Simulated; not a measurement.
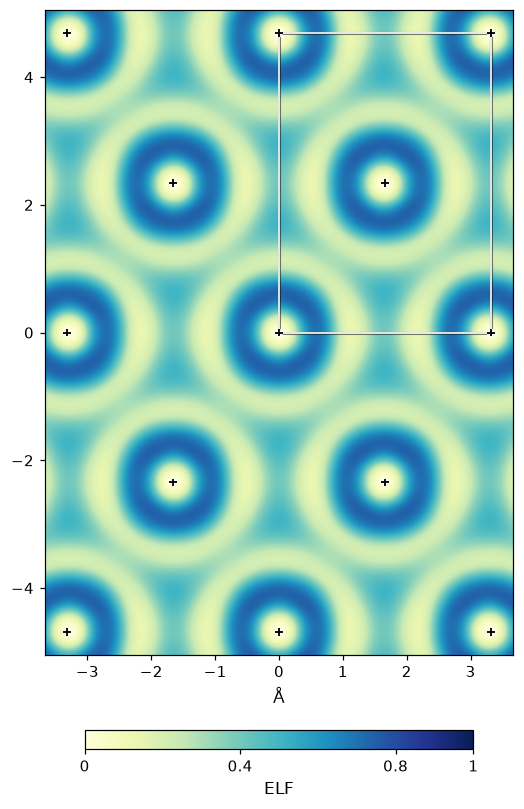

The ELF on a plane through atoms (crosses mark nuclei in the plane).

The calculation used DFT PBE, scalar-relativistic, plane waves, PAW.

Candidates:
A. Cu, a = 3.75 Å, b = 3.75 Å, c = 3.75 Å, α = 90.00°, β = 90.00°, γ = 90.00°. Space group Fm-3m; changed on purpose from its base cell (volume × 1.10); computed pressure about −11 GPa in this cell; computed without spin polarisation.
B. Ta, a = 3.32 Å, b = 3.32 Å, c = 3.32 Å, α = 90.00°, β = 90.00°, γ = 90.00°. Space group Im-3m; computed without spin polarisation.
C. GaP, a = 3.88 Å, b = 3.88 Å, c = 6.39 Å, α = 90.00°, β = 90.00°, γ = 120.00°. Space group P6₃mc; a cell that goes back to a database of computed crystals (as listed there, or changed since), not necessarily the ambient phase.

Which system is this?

Candidate B: Ta on the (110) plane of the conventional cell, which holds Ta. Ta–Ta (2.87 Å): the ELF is about 0.30 at the midpoint; no shared electron pair shows on this line.

Wall time of the runs: PBE single point, 2.2 s; PBE cell relaxation (2 runs), 13 to 31 s each. They ran on one thread of various Arm Neoverse and Intel Xeon processors. The times give a sense of scale, and aren't a controlled comparison. The hosts were shared, so the times are rough. The program was a development build.
